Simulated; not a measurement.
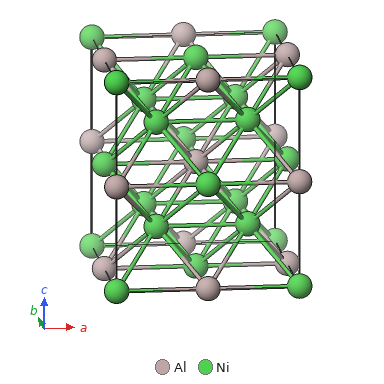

This ball-and-stick model is shown from a general direction. The conventional unit cell is drawn as a box.

AlNi$_{3}$, space group Fmmm (No. 69), a = 5.18 Å, b = 5.60 Å, c = 6.02 Å, α = 90.00°, β = 90.00°, γ = 90.00°.

Setup: DFT r2SCAN, scalar-relativistic, plane waves, PAW; a kinetic-energy cutoff of 500 eV, k-points about 0.14 Å⁻¹ apart, Gaussian smearing of 0.15 eV, no spin polarisation (a spin-restricted run, not always the ground state).

Predict the gap.

Answer. No gap: in this calculation bands cross the Fermi level.

What is the pressure at this volume?

Answer. The computed pressure is 1.7 GPa (compressed: it would expand). The stress isn't hydrostatic: its largest component is 5.3 GPa in size.

The model was built from a structure listed in the Materials Project. The cell was then strained or its atoms displaced on purpose. An electronic-structure calculation with the program was run on it.

Run time: the r2SCAN single point behind this (4 atoms in its input) took 70 s of wall time on one thread of Arm Neoverse V2, with a peak memory of 0.89 GiB. The host was shared with other jobs. The program was a development build.
